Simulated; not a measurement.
# Calculations on Ga8TeN7 and related structures

Part 1: Relaxation

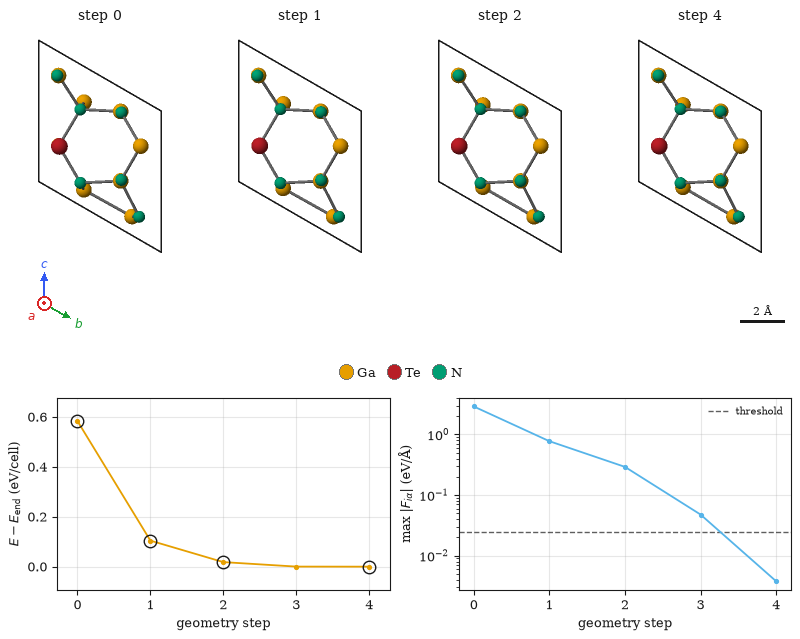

Frames of a relaxation of a defect cell of composition Ga$_{8}$TeN$_{7}$ (cell charge +1), marked on the history of the run. A ball-and-stick model of the cell of the calculation, seen along the a axis.

Case: Te on a N site (b), charge +1, atoms relaxed at the host's cell.

All numbers below come from an electronic-structure code, DFT PBE, scalar-relativistic, plane waves, PAW.

Input
```yaml
crystal:
  lattice:
    - [0.0, 0.0, 5.2431684049]
    - [3.2183708151, 5.5743817694, 0.0]
    - [-6.4367416303, 0.0, 0.0]
  atoms:
    - { symbol: Ga, position: [0.3802053906, 0.163564107, 0.3358297233] }
    - { symbol: Ga, position: [0.5077217955, 0.1610759928, 0.8315967788] }
    - { symbol: Ga, position: [0.5077005453, 0.6691216199, 0.3396412815] }
    - { symbol: Ga, position: [0.5077004684, 0.6691398182, 0.8316034137] }
    - { symbol: Ga, position: [1.0229163317, 0.3693056123, 0.7474121883] }
    - { symbol: Ga, position: [1.0223397695, 0.3683503731, 0.1260654294] }
    - { symbol: Ga, position: [1.0058389996, 0.8331249293, 0.6676085809] }
    - { symbol: Ga, position: [1.0253321162, 0.7618981793, 0.133513221] }
    - { symbol: Te, position: [0.8515235732, 0.1683774514, 0.3333335826] }
    - { symbol: "N", position: [0.8706198406, 0.151227962, 0.8266554677] }
    - { symbol: "N", position: [0.8706113213, 0.6740508946, 0.349473407] }
    - { symbol: "N", position: [0.870608554, 0.6740961379, 0.8267071973] }
    - { symbol: "N", position: [0.3830343613, 0.3398869166, 0.6811646015] }
    - { symbol: "N", position: [0.3830290088, 0.3398656861, 0.1608354741] }
    - { symbol: "N", position: [0.3756493507, 0.8331107189, 0.6676104073] }
    - { symbol: "N", position: [0.3829694611, 0.8195498209, 0.1608335361] }
  host:
    lattice:
      - [3.2183708151, 0.0, 0.0]
      - [-1.6091854076, 2.7871908847, 0.0]
      - [0.0, 0.0, 5.2431684049]
    atoms:
      - { symbol: Ga, position: [0.6666666667, 0.3333333333, 0.4991348624] }
      - { symbol: Ga, position: [0.3333333333, 0.6666666667, 0.9991348624] }
      - { symbol: "N", position: [0.6666666667, 0.3333333333, 0.8758651376] }
      - { symbol: "N", position: [0.3333333333, 0.6666666667, 0.3758651376] }
total_charge: 1
basis:
  ecutwfc: 420
  xc_grid: 2
kpoints:
  mp_grid: { grid: [3, 3, 3], shift: [0.0, 0.0, 0.0] }
hamiltonian:
  xc: pbe
scf:
  occupations: { method: gaussian, width: 0.01 }
output:
  forces: true
  stress: false
  eigenvalues: true
  charged_corrections:
    defect_position: [0.87586514, 0.16666667, 0.33333333]
    epsilon: [[10.4941, 0.0, 0.0], [0.0, 10.4941, 0.0], [0.0, 0.0, 11.6913]]
  write_density: true
  write_potential: true
  elf: true
  volumetric_format: npy
relax:
  adjacent_minimum: "off"
  f_tol: 0.025
  max_steps: 45
```

Run as
```bash
dft run input.yaml --threads 4 --pin off --max-ram 8192MiB --backend cpu --events-out ev --progress --plain --runs-dir out
```

**What happens along the run?**

Over 4 geometry steps the energy falls by 0.583 eV per cell of the calculation. Largest force component: 2.9 eV/Å at the start, 0.0038 eV/Å at the end. The largest move is that of Ga5, 0.14 Å along [0 −1 −3]. Largest moves by element: Ga 0.14 Å, Te 0.11 Å, N 0.07 Å. The lattice vectors keep their values. Among the contacts that change: Ga5–Ga6 2.440 → 2.681 Å, Ga5–Ga8 2.506 → 2.681 Å, Ga5–Te9 2.477 → 2.387 Å, Ga6–Te9 2.441 → 2.387 Å. Among the angles between lasting bonds that change: Ga5–N10–Ga6 80.1° → 89.8°, Ga5–N12–Ga8 80.6° → 89.8°, Te9–Ga5–N13 100.2° → 108.0°. From step 0 to 1: Ga5 moves most (0.09 Å), energy −0.479 eV per cell of the calculation. From step 1 to 2: Te9 moves most (0.10 Å), energy −86.1 meV per cell of the calculation. From step 2 to 4: Ga1 moves most (0.03 Å), energy −18.3 meV per cell of the calculation.

| step | E − E(0), meV/atom | largest force component, eV/Å |
| --- | --- | --- |
| 0 | 0.00 | 2.8965 |
| 1 | -29.94 | 0.7750 |
| 2 | -35.32 | 0.2920 |
| 3 | -36.45 | 0.0478 |
| 4 | -36.47 | 0.0038 |

Limits of the set-up: the periodic images lie only 5.2 Å apart, so the values are limited by the cell's size; the cell is charged, on a uniform background, and energies carry no finite-size correction.

Part 2: Relaxation

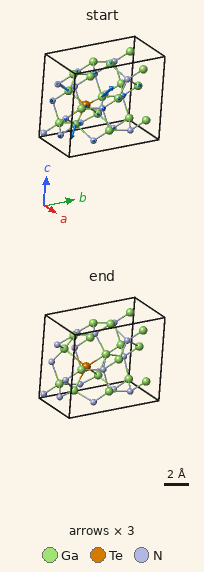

The structure of a defect cell of composition Ga₁₈TeN₁₇ before (top) and after (bottom) a relaxation, at one scale. The blue arrows give the displacements, magnified 3 times.

Style: ball-and-stick. Shown: the cell of the calculation (origin shifted), slightly off an axis.

Case: Te on a N site (b), charge +0, atoms relaxed at the host's cell.

The calculation used DFT PBE, scalar-relativistic, plane waves, PAW. Set-up: plane-wave cutoff 420 eV; k-point mesh 2 × 2 × 2; occupations gaussian; smearing width 0.01 eV; mesh shifted by (0.5, 0.5, 0.5); collinear spin; atoms relaxed in a fixed cell; force threshold 0.025 eV/Å; at most 45 steps.

What changed between the two?

Over 6 geometry steps the energy falls by 11.050 eV per cell of the calculation. The largest force component goes from 19 to 0.003 eV/Å. The atom that moves furthest is a Ga atom (0.55 Å along [2 2 3]). Largest moves by element: Ga 0.55 Å, N 0.13 Å, Te 0.06 Å. The lattice vectors keep their values. Near-neighbour distances that change, for instance: Ga–Te 1.930 → 2.461 Å, Ga–Te 1.938 → 2.438 Å, Ga–Te 2.033 → 2.438 Å, Ga–Te 2.139 → 2.438 Å. Bond angles that change, for instance: Te–Ga–N 111.3° → 95.4°, Te–Ga–N 111.8° → 96.8°, Te–Ga–N 109.9° → 95.4°.

Limits of the set-up: the k-point mesh is coarse for a cell with partly filled bands; the periodic images lie only 7.7 Å apart, so the values are limited by the cell's size.

Part 3: Defect

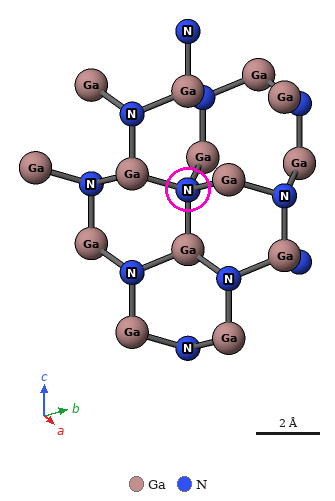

Perfect GaN. A ball-and-stick model of the atoms within 5.4 Å of one point, in a slice 3.4 Å thick across the line of sight, seen slightly off an axis.

The calculation used DFT PBE, scalar-relativistic, plane waves, PAW. Set-up: plane-wave cutoff 420 eV; k-point mesh 2 × 2 × 2; occupations gaussian; smearing width 0.01 eV; mesh shifted by (0.5, 0.5, 0.5); no spin polarisation. The cell is small and the k-mesh coarse, so the numbers are rough. A uniform background neutralises the charged cell. The axes drawn are those of the host's conventional cell.

A nitrogen atom is replaced by tellurium at the ringed place, in charge state +1. The supercell has 36 sites, and the atoms are relaxed at the host's cell.

**How do the neighbours respond?**

In the host the N atom has 4 Ga at 1.97 to 1.98 Å; the Te atom ends with 4 Ga at 2.42 to 2.46 Å. Of the host's atoms, a gallium atom moves furthest from its site, by 0.62 Å. The Te atom itself moves 0.14 Å from where it was put.

The relaxed defect, seen from the same direction:

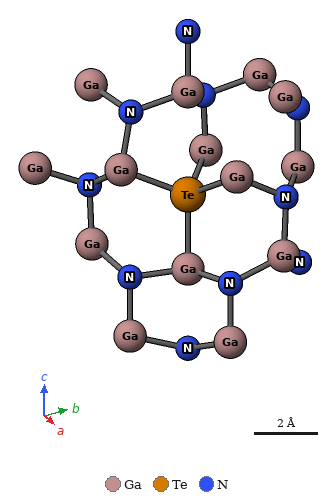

Wall time of the runs, where recorded: PBE single point (36 atoms), 16 s; PBE relaxation (3 runs, 16 to 36 atoms), 2.8 to 11 min each. They ran on 4 threads of AMD EPYC (Zen 3). Each time covers all that its run computed. The machines were shared with other jobs. The program was a development build.
